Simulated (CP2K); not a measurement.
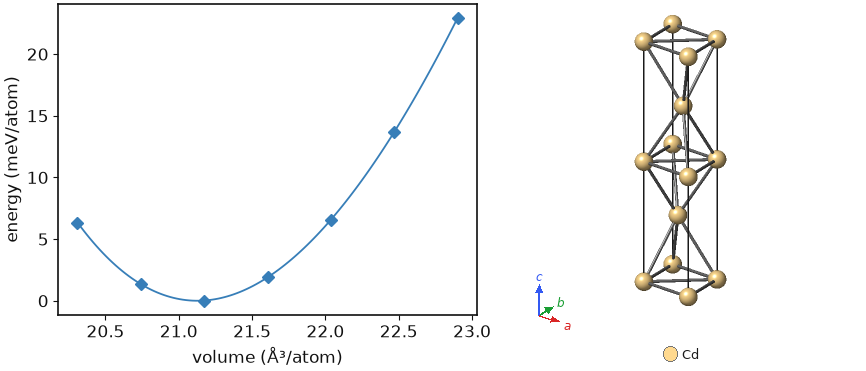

The plot gives the computed energy against volume for Cd, space group P6_3/mmc (No. 194). The conventional cell is drawn beside the plot.

Cell as given: a = 3.093 Å, b = 3.093 Å, c = 10.431 Å, α = 90.00°, β = 90.00°, γ = 120.00°; 4 atoms.

Computed with CP2K 2026.2: DFT in Gaussian orbitals with a plane-wave density, no spin polarisation; energies at scaled volumes of the given cell, shape and fractions fixed, counted from the fit's minimum, third-order Birch-Murnaghan fit. Level: PBEsol.

- k mesh: 10×10×3
- occupations: Fermi–Dirac
- smearing width: 0.05 eV
- potentials: GTH PBE with UZH TZVP basis
- density cutoff: 6123 eV
- program settings: ngrids 5, basis sets Cd TZVP-MOLOPT-PBE-GTH-q12, cutoff ry 450 Ry, rel cutoff ry 60 Ry

Question: Give the fitted equation-of-state parameters.

Answer: A third-order Birch–Murnaghan fit gives V0 = 21.13 Å³/atom, B0 = 58.9 GPa and B′ = 5.6.

Caveats: the atomic fractions, and in a volume scan the shape, are frozen while scaling, which makes layered, chain and framework solids too stiff.

The computed values:

```json
{"volume (Å³/atom)": "20.31", "energy (meV/atom)": "6.34"}
{"volume (Å³/atom)": "20.74", "energy (meV/atom)": "1.35"}
{"volume (Å³/atom)": "21.17", "energy (meV/atom)": "0.02"}
{"volume (Å³/atom)": "21.61", "energy (meV/atom)": "1.90"}
{"volume (Å³/atom)": "22.04", "energy (meV/atom)": "6.58"}
{"volume (Å³/atom)": "22.47", "energy (meV/atom)": "13.70"}
{"volume (Å³/atom)": "22.90", "energy (meV/atom)": "22.95"}
```

Run time: the PBEsol equation of state behind this (4 atoms in its input) needed 7.3 min (wall time) on 3 threads of Arm Neoverse N1. The host was shared with other jobs.
